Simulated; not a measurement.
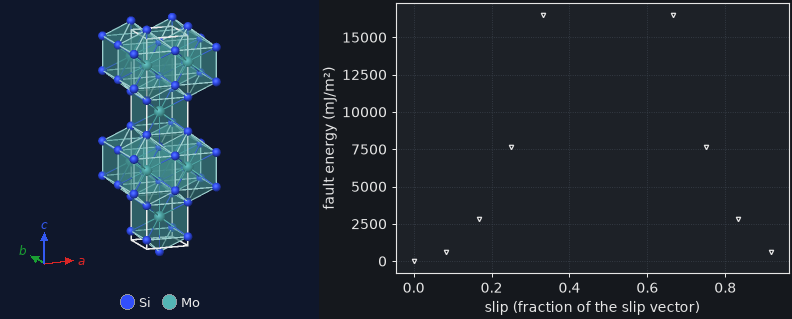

Caption: Fault energy against slip for Si₂Mo, space group I4/mmm (No. 139). The cell is drawn beside the plot.

The points at slip 0.6667, 0.75, 0.8333 and 0.9167 follow from computed ones by symmetry.

The highest fault energy among the points, a lower bound to the barrier to rigid slip along this vector, is 16500 mJ/m² at slip 0.333; no local minimum, hence no metastable fault, shows among the points. The spacing at cut is 1.34 Å.

How it was computed, with an electronic-structure code: rigid slide of a crystal across a plane by tilting cell vector c, one fault a cell, unrelaxed, by plane-wave density functional theory with PAW datasets, free energies less that of the undisturbed cell; scalar-relativistic. Level: PBE, no spin polarisation.

- wave cutoff: 420 eV
- k mesh: 14×14×3
- occupations: Gaussian
- smearing width: 0.15 eV
- k shift: (0, 0, 0) (mesh steps)
- start: relaxed
- height of the cut: 0 (fraction of cell vector c)
- slip vector: (1, -1) (multiples of cell vectors a and b)

The given structure:
```xyz
12
Lattice="-3.2168 0.0000 0.0000 0.0000 -3.2168 0.0000 0.0000 0.0000 15.7460" Properties=species:S:1:pos:R:3 pbc="T T T"
Si   -1.6084   -1.6084    4.6065
Si   -3.2168   -3.2168    0.6700
Si   -1.6084   -1.6084   12.4795
Si   -3.2168   -3.2168    8.5430
Si   -1.6084   -1.6084    7.2030
Si   -3.2168   -3.2168    3.2665
Si   -1.6084   -1.6084   15.0761
Si   -3.2168   -3.2168   11.1395
Mo    0.0000    0.0000    5.9048
Mo   -1.6084   -1.6084    1.9683
Mo    0.0000    0.0000   13.7778
Mo   -1.6084   -1.6084    9.8413
```

Limits of the calculation: atoms far too close at some points of the scan.

Run times: 5 of the runs behind this (PBE single point; inputs of 12 atoms) took 11 to 59 s of wall time each (median 40 s), on 2 threads of virtual AMD Turin (Zen 5). Launch command: `dft run input.yaml --threads 2 --pin off --max-ram 5120MiB --backend cpu --events-out ev --progress --plain --runs-dir out`. The hosts were shared with other jobs. The program was a development build.
